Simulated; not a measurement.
Consider Ge2Pt (slab).

```yaml
crystal:
  lattice:
    - [2.91942, 0.00000, 0.00000]
    - [0.00000, 5.77496, 0.00000]
    - [0.00000, 0.00000, 22.80302]
  atoms:
    - { symbol: Ge, position: [0.50000, 0.31183, 0.32963] }
    - { symbol: Pt, position: [0.00000, 0.99480, 0.36877] }
    - { symbol: Ge, position: [0.50000, 0.65595, 0.39600] }
    - { symbol: Ge, position: [0.00000, 0.17274, 0.46582] }
    - { symbol: Pt, position: [0.50000, 0.50000, 0.50000] }
    - { symbol: Ge, position: [0.00000, 0.82726, 0.53418] }
    - { symbol: Ge, position: [0.50000, 0.34405, 0.60400] }
    - { symbol: Pt, position: [0.00000, 0.00520, 0.63123] }
    - { symbol: Ge, position: [0.50000, 0.68817, 0.67037] }
```

Computed with an electronic-structure code, DFT PBEsol, scalar-relativistic, plane waves, PAW.

### What will maps of the valence pseudo-density and electron localisation function show?

Ge–Ge (2.50 Å): the density is about 0.45 e/Å³ at the midpoint; the ELF peaks at about 0.70 between the atoms.

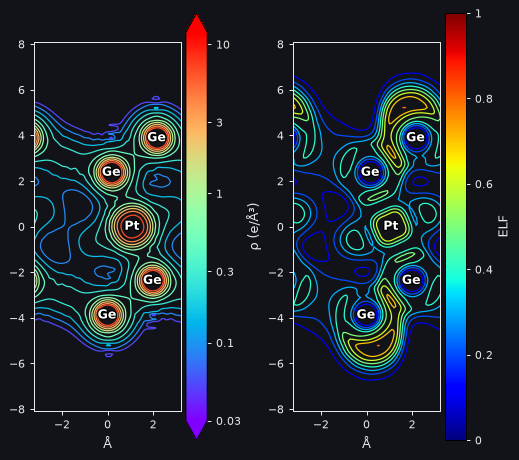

Computed valence pseudo-density and electron localisation function on the (100) plane of the calculation cell, a cut from vacuum to vacuum, in this order. 

In a PAW calculation such maps are meaningful between the atoms, not at the nuclei.

Cost: the PBEsol relaxation behind this (9 atoms in its input) needed 6.9 min (wall time) on one thread of Intel Xeon Platinum 8259CL (Skylake/Cascade Lake), with a peak memory of 1 GiB. The command was `dft run input.yaml --threads 1 --pin off --max-ram 2560MiB --backend cpu --events-out ev --progress --plain --runs-dir out`. The host was shared with other jobs. The program was a development build.
